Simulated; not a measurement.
System: CaC₂, space group I4/mmm, 3 atoms in the primitive cell, relaxed with r2SCAN; a = 3.867 Å, c = 6.393 Å (tetragonal axes). Starting point: PBE, built-in PAW set, no spin polarisation, no spin-orbit coupling, 6×6×6 k mesh, 420 eV cutoff, fixed occupations. Many-body step: G0W0 with empty bands 142, screening cutoff 120 eV and frequency treatment contour deformation.

In PBE the smallest gap over these k points is 1.34 eV, with direct gaps of 2.38 eV at X, 3.32 eV at Z and 4.20 eV at Γ.

### What does G0W0 give?

Over the k points that were corrected, the smallest gap goes from 1.34 eV in PBE (Z to X) to 3.05 eV in G0W0 (Z to X), a change of +1.71 eV (+127 %). Counted from the valence top, the lowest empty level moves by +1.71 eV at X, +2.01 eV at Z and +2.08 eV at Γ; over the 17 points that were corrected the shifts run from +1.71 to +2.20 eV: a spread of 0.49 eV on a mean of 2.02 eV, so one scissor shift describes this level only roughly. The top filled level also moves against the valence top, by −0.19 eV at (0.00, 0.00, 0.17). Down to 2.2 eV under the top, the filled levels drop by about 0.11 eV more for each eV of depth, so the valence band is stretched by about 11 %.

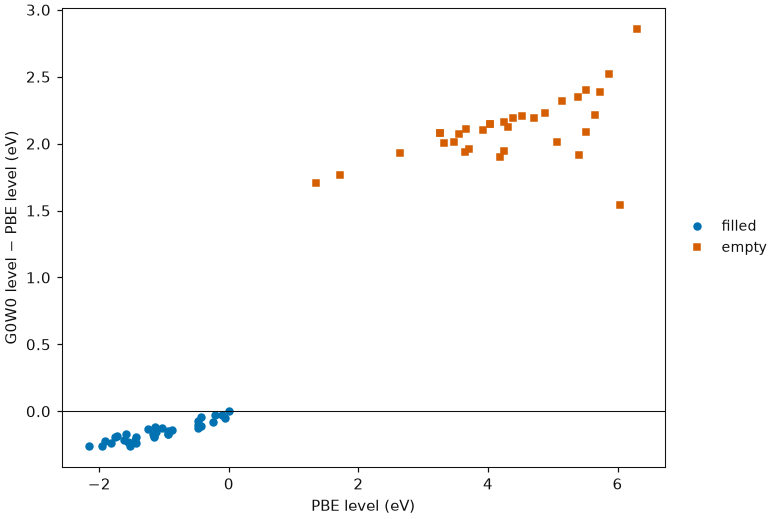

Change of each level from PBE to G0W0 against its PBE energy, both sets counted from their own valence top.

| k point | PBE direct gap (eV) | G0W0 direct gap (eV) |
| --- | --- | --- |
| X | 2.38 | 4.21 |
| Z | 3.32 | 5.33 |
| Γ | 4.20 | 6.45 |

The k mesh is thin for GW. The cell comes from a database of computed structures, and whether it is the stable form of this composition wasn't checked. Bands, cutoffs and mesh are finite, so these values aren't at the basis limit.

The run behind this (3 atoms in its input) took 1.7 min of wall time on 2 threads of Arm Neoverse V2, with a peak memory of 0.47 GiB. Launch command: `dft run input.yaml --threads 2 --pin off --max-ram 2211MiB --backend cpu --events-out ev --progress --plain --runs-dir out`. The host was shared, and the program was a development build.
